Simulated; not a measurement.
System: TiAu.

Input file:

```
crystal:
  lattice:
    - [3.2170836695, 0.0, 0.0]
    - [-1.6085418347, 2.7860761838, 0.0]
    - [0.0, 0.0, 4.9056671791]
  atoms:
    - { symbol: Ti, position: [0.0, 0.0, 0.0] }
    - { symbol: Au, position: [0.3333333333, 0.6666666667, 0.5] }
kpoints:
  mp_grid: { grid: [13, 13, 7] }
scf:
  occupations: { method: fermi_dirac, width: 0.05 }
  lower_state_search: "off"
hamiltonian:
  xc: r2scan
  pseudopotentials: { kind: paw }
output:
  forces: true
  stress: true
  eigenvalues: true
  write_density: true
  write_potential: true
  elf: true
  volumetric_format: npy
```

Command:

```sh
dft run input.yaml --threads 1 --pin off --max-ram 3072MiB --backend cpu --events-out ev --progress --plain --runs-dir out
```

Below, planes, directions and counts refer to the conventional cell (a = 3.22 Å, b = 3.22 Å, c = 4.91 Å, α = 90.00°, β = 90.00°, γ = 120.00°).

Space group P-6m2; a cell that goes back to a database of computed crystals (as listed there, or changed since), not necessarily the ambient phase; computed pressure about −19 GPa in this cell; computed without spin polarisation.

These are results of DFT, r2SCAN, PAW with the program's default frozen-core files, scalar-relativistic, not measurements.

> What can the converged valence pseudo-density and electron localisation function tell about the bonding?

Ti–Au (3.08 Å): ρ at the midpoint is about 0.18 e/Å³, with its minimum of 0.16 e/Å³ about 1.3 Å from Ti; the ELF is about 0.35 at the midpoint.

> Does the calculation make it a metal, or give it a gap?

It is metallic or semimetallic at this level of theory: no gap opens.

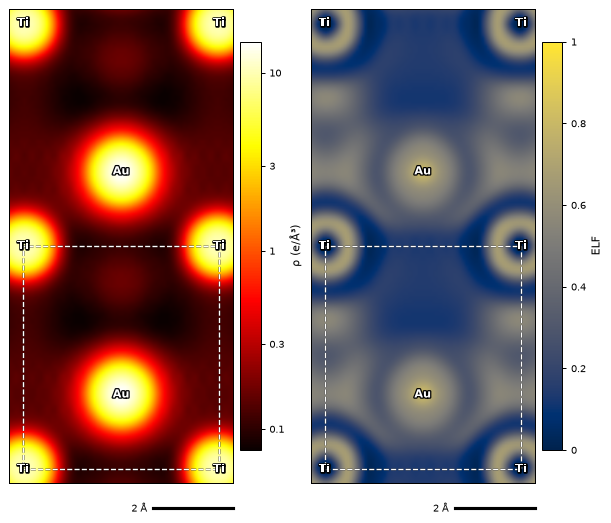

Computed valence pseudo-density and electron localisation function on the (110) plane of the conventional cell, in this order. 

In a PAW calculation such maps are meaningful between the atoms, not at the nuclei.

Time and hardware: the run behind this (2 atoms in its input) needed 22 s of wall time on one thread of Arm Neoverse V1, with a peak memory of 0.47 GiB. The host was shared with other jobs. The program was a development build.
